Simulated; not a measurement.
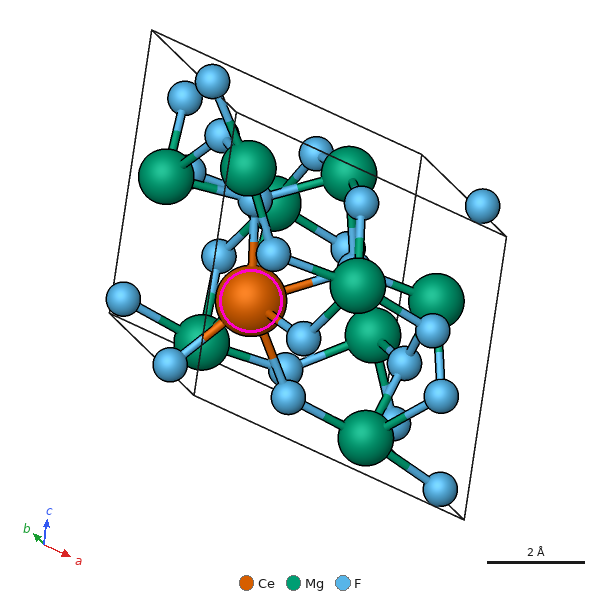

Drawn in the ball-and-stick manner and seen slightly off an axis. Atoms at the boundary of the supercell (the box) are drawn once for each face, edge or corner they touch. The host is MgF$_{2}$, in a cell of 24 sites, and the cell carries a charge of +2. A ring marks the defect's site.

Spot the defect.

Answer. Cerium on a magnesium site (a substitutional impurity). It is bonded to eight F at about 2.1 to 2.7 Å.

The atoms were relaxed in the host's cell with DFT PBEsol+U, scalar-relativistic, plane waves, PAW.

The PBEsol+U relaxation behind this (24 atoms in its input) took 7.5 s of wall time on 8 threads of Arm Neoverse V1, with a peak memory of 1.5 GiB. The machine was shared, so the time is rough. The program was a development build.
